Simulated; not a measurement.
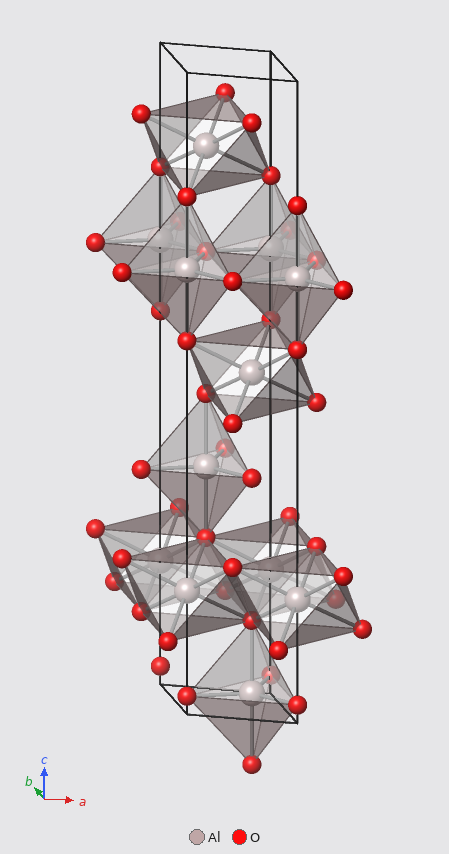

Drawn in the polyhedral manner and seen slightly off an axis. Lines trace the edges of the conventional unit cell. A few atoms beyond the faces are included. Cell: a = 3.03 Å, b = 3.03 Å, c = 17.51 Å, α = 90.00°, β = 90.00°, γ = 120.00°.

It goes back to a structure listed in the Materials Project. Earlier steps of the study may have refined or changed the cell and positions. It was the input of a calculation with the program.

### Give a description of the structure.

The structure is one of Al2O3. It belongs to space group R3m (No. 160) and has a rhombohedral (trigonal R) lattice. Cell content: 6 Al, 9 O, that is 3 formula units. Al takes two kinds of site: 3a with six O in a distorted octahedral arrangement at about 2.0 Å; 3a with five O in a distorted trigonal bipyramidal arrangement at about 1.8 to 2.0 Å. O takes three kinds of site: 3a with three Al in a trigonal planar arrangement at about 1.8 Å; 3a with four Al in a distorted tetrahedral arrangement at about 1.9 to 2.0 Å; 3a with four Al in a distorted tetrahedral arrangement at about 2.0 Å. The bonds build a three-dimensional framework.

Method used: DFT r2SCAN, scalar-relativistic, plane waves, PAW. It ran with a 500 eV plane-wave basis, k-points about 0.20 Å⁻¹ apart, Gaussian smearing of 0.02 eV, no spin polarisation.

### What is the electronic character?

An insulator at this level, with a gap of 4.78 eV, direct.

### List the Bader charges.

Al +2.58 e; O -1.72 e.

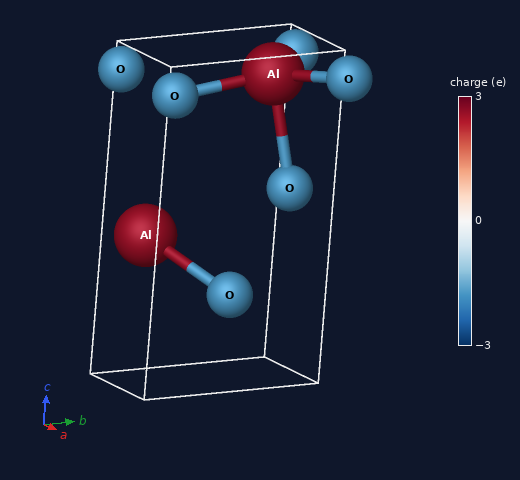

The atoms coloured by those charges. The run's cell of 5 atoms is drawn in a reduced setting, so axes and origin can differ from the first picture.

### Is this the optimised geometry for these settings?

No. The largest force is 0.06 eV/Å, on O. The pressure is -6.9 GPa, so the cell would contract.

Time and hardware: the r2SCAN single point behind this (5 atoms in its input) took 4.8 min of wall time on one thread of Intel Xeon at 2.5 GHz (Skylake/Cascade Lake), with a peak memory of 0.78 GiB. Launch command: `dft run input.yaml --threads 1 --pin off --max-ram 2560MiB --backend cpu --events-out ev --progress --plain --runs-dir out`. The host was shared, and the program was a development build.
